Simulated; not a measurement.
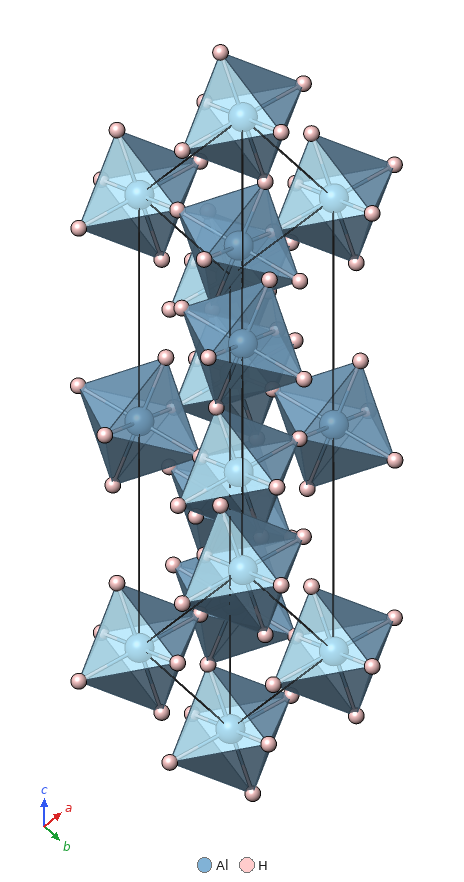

The figure gives a polyhedral picture of the atoms, viewed from a general direction. The frame is the conventional unit cell; atoms at its boundary are shown with their periodic copies. A few atoms beyond the faces are included.

AlH₃, space group R-3c (No. 167), a = 4.49 Å, b = 4.49 Å, c = 11.84 Å, α = 90.00°, β = 90.00°, γ = 120.00°.

Electronic-structure method: DFT r2SCAN, scalar-relativistic, plane waves, PAW. Parameters: plane waves up to 500 eV, k-points about 0.28 Å⁻¹ apart, Gaussian smearing of 0.02 eV, no spin polarisation.

> What is the electronic character?

A semiconductor at this level, with a gap of 2.81 eV on the k-mesh (the true edges may lie between mesh points, so the gap can be somewhat smaller).

The starting point was a structure as deposited in the Crystallography Open Database. Earlier steps of the study, as a rule a relaxation of our own, may have changed the cell and positions, so they can lie some per cent off the listed ones. A calculation with the program used it as input.

Run time: the run behind this (8 atoms in its input, 2 SCF iterations) took 6.1 s of wall time on one thread of Arm Neoverse V2, with a peak memory of 0.44 GiB. The host was shared, so the time is rough. The program was a development build.
